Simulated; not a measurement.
C: several calculations on one system

Part 1: Relaxation

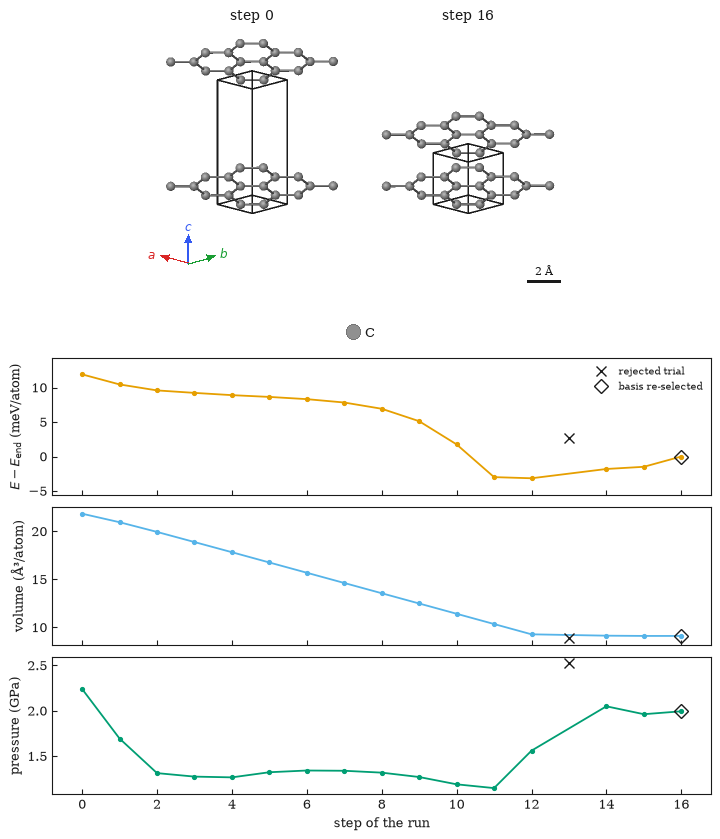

First and last geometry of a relaxation of solid C (set up in P6/mmm), with the history of the run. Style: ball-and-stick. Shown: the cell of the calculation, repeated 3 × 3 × 1 with one cell outlined, from a free direction.

Case: relaxed at 2 GPa.

All numbers below come from DFT r2SCAN, scalar-relativistic, plane waves, PAW. Set-up: plane-wave cutoff 500 eV; k-point mesh 18 × 18 × 6; occupations gaussian; smearing width 0.1 eV; target pressure 2 GPa; no spin polarisation; cell and atoms relaxed; force threshold 0.008 eV/Å; at most 50 steps.

What do the curves and the structures tell?

It converged. After 14 accepted moves (16 points after the start) the energy has fallen by 11.9 meV per atom. With the target pressure of 2 GPa, the enthalpy E + pV changes by −171 meV per atom. All forces vanish by symmetry, so only the cell relaxes. Pressure: 2.24 GPa at the start and 1.99 GPa at the end. The line search rejected the trial step at point 13 of the run, counted from 0. At 1 point the geometry stayed and the basis and grid were re-selected for the new cell (energy shift of 1.5 meV per atom at most each time). The atoms keep their places relative to the cell (all moves are under 0.005 Å). The volume changes by −58.3 %, with a = b 2.440 → 2.451 Å (+0.4 %), c 8.469 → 3.501 Å (−58.7 %). Some distances before and after: C–C 1.409 → 1.415 Å. The space group stays P6/mmm (No. 191).

```tsv
step	E − E(0), meV/atom	pressure, GPa	volume, Å³/atom	note
0	0.00	2.24	21.836	
1	-1.46	1.69	20.948	
2	-2.32	1.31	19.939	
3	-2.68	1.27	18.884	
4	-3.01	1.27	17.825	
5	-3.27	1.32	16.755	
6	-3.59	1.34	15.688	
7	-4.08	1.34	14.621	
8	-4.99	1.32	13.553	
9	-6.79	1.27	12.485	
10	-10.15	1.19	11.417	
11	-14.90	1.15	10.347	
12	-15.06	1.56	9.276	
13	-9.16	2.52	8.853	rejected
14	-13.72	2.05	9.135	
15	-13.40	1.96	9.108	
16	-11.91	1.99	9.108	same geometry, new basis
```

Limits of the set-up: without a dispersion correction the spacing of layers or molecules that only dispersion holds together is unreliable.

Part 2: Relaxation

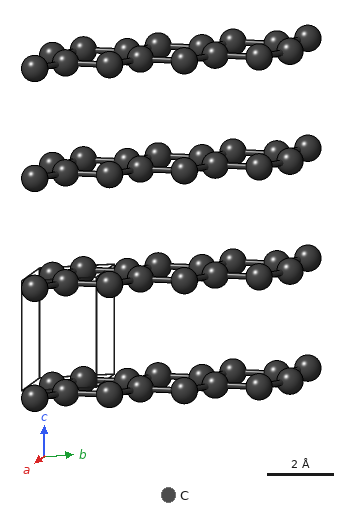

Starting structure of solid C (set up in P6/mmm). The picture is a ball-and-stick view of the cell of the calculation, repeated 2 × 4 × 3 with one cell outlined, seen slightly off an axis.

Case: relaxed at 5 GPa.

Method: DFT r2SCAN, scalar-relativistic, plane waves, PAW.

Input
```yaml
crystal:
  lattice:
    - [2.3866368769, 0.0, 0.0]
    - [-1.1933184385, 2.066888165, 0.0]
    - [0.0, 0.0, 3.408688635]
  atoms:
    - { symbol: C, position: [0.3333333333, 0.6666666667, 0.0] }
    - { symbol: C, position: [0.6666666667, 0.3333333333, 0.0] }
basis:
  ecutwfc: 500
kpoints:
  mp_grid: { grid: [18, 18, 12] }
hamiltonian:
  xc: r2scan
scf:
  occupations: { method: gaussian, width: 0.1 }
output:
  forces: true
  stress: true
  eigenvalues: true
relax:
  adjacent_minimum: "off"
  f_tol: 0.008
  max_steps: 50
  cell: { stress_tol: 0.08, p_target: 5.0 }
```

Launched with:
```bash
dft run input.yaml --threads 1 --pin off --max-ram 2560MiB --backend cpu --events-out ev --progress --plain --runs-dir out
```

Question: Where does the relaxation end?

Answer: No atom moves by more than 0.005 Å relative to the cell. Cell: a = b 2.387 → 2.445 Å (+2.4 %), c 3.409 → 3.334 Å (−2.2 %). Volume +2.7 %. Near-neighbour distances that change, for instance: C1–C2 1.378 → 1.412 Å. The space group stays P6/mmm (No. 191). The energy falls by 52.1 meV per atom in 4 accepted moves (5 points after the start). With the target pressure of 5 GPa, the enthalpy E + pV changes by −45.2 meV per atom. All forces vanish by symmetry, so only the cell relaxes. Pressure: 27.93 GPa at the start and 4.98 GPa at the end. The SCF was repeated once at an unchanged geometry on a basis and grid sized afresh for the cell, which shifted the energy by 0.1 meV per atom at most. The run took 58 s on 1 thread of AMD EPYC (Zen 3) (shared host), peak memory 0.39 GiB.

After the run, drawn alike:

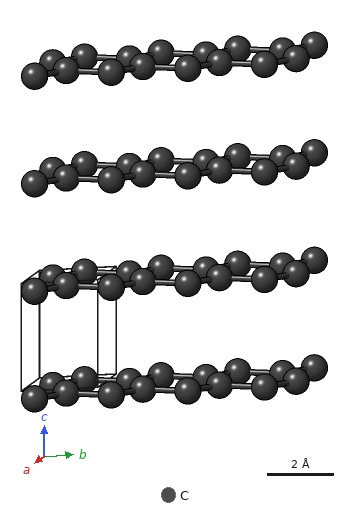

Limits of the set-up: without a dispersion correction the spacing of layers or molecules that only dispersion holds together is unreliable.

Part 3: A change

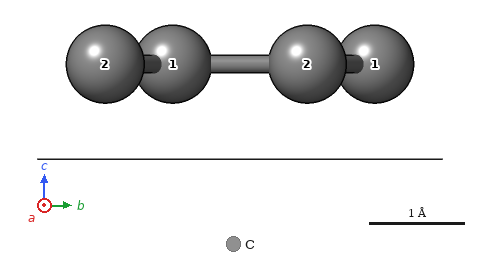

Reference structure: solid C (set up in P6/mmm). Style: ball-and-stick. Shown: the 2 × 2 repeat of the cell, outlined in the plane, without the vacuum, along the a axis.

Computed with an electronic-structure code, DFT r2SCAN, scalar-relativistic, plane waves, PAW. (plane-wave cutoff 500 eV; occupations gaussian; smearing width 0.1 eV; no spin polarisation) The k-mesh is chosen for each cell (18×18×6, 24×24×14).

Change: The crystal is put under a hydrostatic pressure of 20 GPa. Cell and atoms are relaxed at that pressure.

**What does the calculation give for the changed structure?**

It costs 77.4 meV per atom. (The two runs use different k-meshes.) The pressure goes from 0.0 to 20.0 GPa. In the plane the drawn cell goes a 4.912 → 4.840 Å (−1.5 %), b 4.912 → 4.840 Å (−1.5 %). The atoms keep their places relative to the cell and the layer's centre (all moves are under 0.005 Å). Some distances before and after: C–C 1.418 → 1.397 Å. The space group stays P6/mmm (No. 191).

The changed structure in the same view:

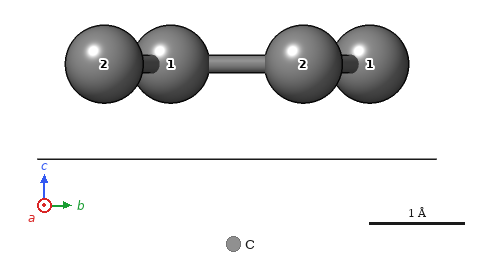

Limits of the set-up: without a dispersion correction the spacing of layers or molecules that only dispersion holds together is unreliable.
